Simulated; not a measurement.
Ta4N3

```yaml
crystal:
  lattice:
    - [4.40639, 0.00000, 0.00000]
    - [0.00000, 4.40639, 0.00000]
    - [0.00000, 0.00000, 8.62123]
  atoms:
    - { symbol: Ta, position: [0.50000, 0.00000, 0.00000] }
    - { symbol: Ta, position: [0.00000, 0.50000, 0.50000] }
    - { symbol: Ta, position: [0.00000, 0.00000, 0.26382] }
    - { symbol: Ta, position: [0.50000, 0.50000, 0.76382] }
    - { symbol: Ta, position: [0.00000, 0.50000, 0.00000] }
    - { symbol: Ta, position: [0.50000, 0.00000, 0.50000] }
    - { symbol: Ta, position: [0.00000, 0.00000, 0.73618] }
    - { symbol: Ta, position: [0.50000, 0.50000, 0.23618] }
    - { symbol: N, position: [0.00000, 0.50000, 0.25000] }
    - { symbol: N, position: [0.50000, 0.00000, 0.75000] }
    - { symbol: N, position: [0.00000, 0.00000, 0.00000] }
    - { symbol: N, position: [0.50000, 0.50000, 0.50000] }
    - { symbol: N, position: [0.50000, 0.00000, 0.25000] }
    - { symbol: N, position: [0.00000, 0.50000, 0.75000] }
```

Space group I4/mmm; a cell that goes back to a database of computed crystals (as listed there, or changed since), not necessarily the ambient phase; computed pressure about −10 GPa in this cell; computed without spin polarisation.

Theory: DFT PBEsol, scalar-relativistic, plane waves, PAW.

In a PAW calculation such maps are meaningful between the atoms, not at the nuclei.

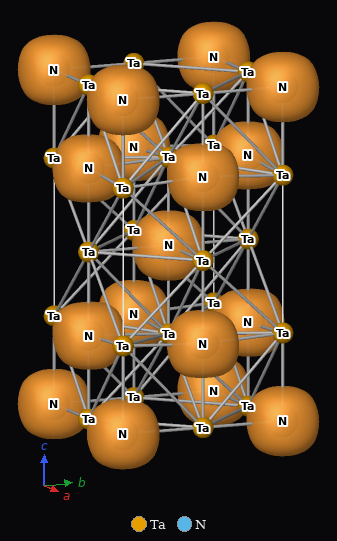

Figure 1. Isosurface of the electron localisation function at 0.6 (orange), seen slightly off an axis. Core shells and regions of very low density are left out. Sticks mark near contacts.

**Identify the bonds, lone pairs and shells in this picture.**

At this value the surface marks out six regions wrapped around N (the valence shell of each), counted in one cell of 14 atoms. Any copies at cell faces, edges or corners count once. Profiles from the grid: Ta–N (2.16 Å): the ELF peaks at about 0.80 in the valence shell of N, 0.6 Å from its nucleus, and is about 0.15 at the midpoint (no localised pair shows between them). Ta–Ta (3.00 Å): the ELF is about 0.35 at the midpoint.

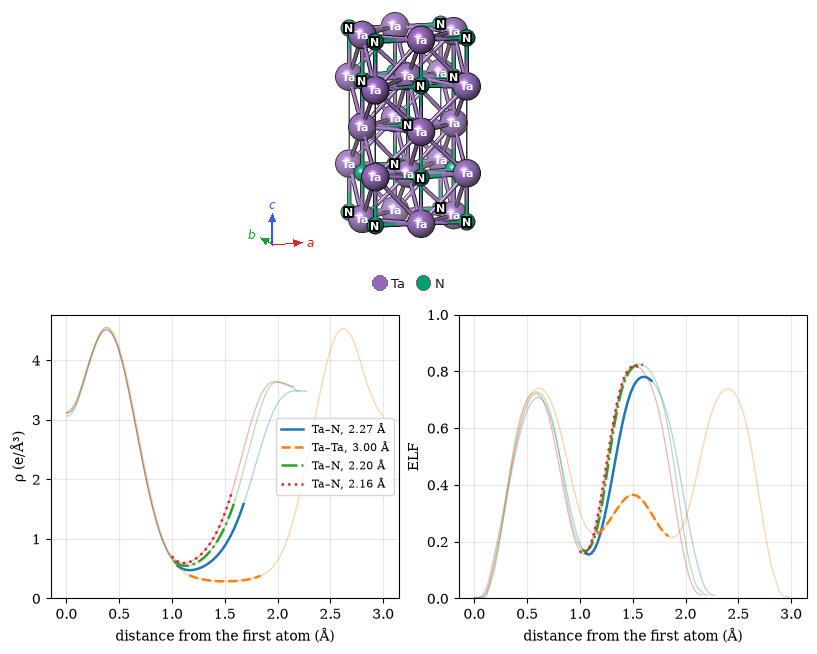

Figure 2. Valence charge density (pseudo) and electron localisation function along straight lines between neighbouring atoms. Thin, pale parts lie inside the atomic spheres. The structure is drawn too.

**Compare the contacts.**

Ta–N (2.27 Å): the density is about 0.48 e/Å³ at the midpoint; the ELF peaks at about 0.80 in the valence shell of N, 0.7 Å from its nucleus, and is about 0.15 at the midpoint; no shared electron pair shows on this line.
Ta–Ta (3.00 Å): ρ at the midpoint is about 0.29 e/Å³; the ELF is about 0.35 at the midpoint.
Ta–N (2.20 Å): ρ is about 0.55 e/Å³ halfway; the ELF peaks at about 0.85 in the valence shell of N, 0.6 Å from its nucleus, and is about 0.20 at the midpoint; no localised pair shows between them.
Ta–N (2.16 Å): ρ is about 0.6 e/Å³ halfway; the ELF peaks at about 0.80 in the valence shell of N, 0.6 Å from its nucleus, and is about 0.15 at the midpoint (no shared electron pair shows on this line).

**Metal or insulator at this level of theory?**

It has no gap at the Fermi level in this calculation; for some compounds with open d or f shells that is a failure of the functional, or of the magnetic order tried, and not a property.

The PBEsol single point behind this (7 atoms in its input) took 29 s of wall time on 2 threads of Arm Neoverse V2, with a peak memory of 0.64 GiB. The command was `dft run input.yaml --threads 2 --pin off --max-ram 5120MiB --backend cpu --events-out ev --progress --plain --runs-dir out`. The host was shared, and the program was a development build.
